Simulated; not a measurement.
Hf16CO32 (cell with a defect), 49 atoms, a = 8.93 Å, b = 8.93 Å, c = 8.93 Å, α = 107.72°, β = 110.35°, γ = 110.35°.

These are results of DFT PBE, scalar-relativistic, plane waves, PAW, not measurements.

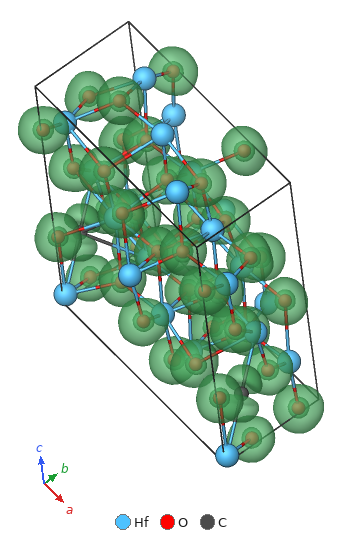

Hf16CO32 (cell with a defect). Isosurface of the electron localisation function at 0.7 (green), seen slightly off an axis. Only the valence region is drawn (cores and ρ < 0.01 e/Å³ removed). Sticks mark near contacts.

Core electrons are frozen (PAW), and the valence fields are smoothed inside the atomic spheres.

Identify the bonds, lone pairs and shells in this picture.

Answer. The surface consists of two lobes of the valence shell of C pointing towards Hf and 32 regions wrapped around O (the valence shell of each), counted in one cell of 49 atoms. Regions shared between cells count once.

Values along the shortest contacts:
Hf–O (2.02 Å): the ELF peaks at about 0.85 in the valence shell of O, 0.6 Å from its nucleus, and drops to about 0.20 between the two atoms: no shared electron pair shows on this line. Hf–C (2.30 Å): the ELF peaks at about 1 in the valence shell of C, 0.6 Å from its nucleus, and is about 0.35 at the midpoint.

The PBE relaxation behind this (49 atoms in its input) needed 9.2 min on 4 threads of Arm Neoverse V2, with a peak memory of 3 GiB. Launch command: `dft run input.yaml --threads 4 --pin off --max-ram 10240MiB --backend cpu --events-out ev --progress --plain --runs-dir out`. The host was shared, and the program was a development build.
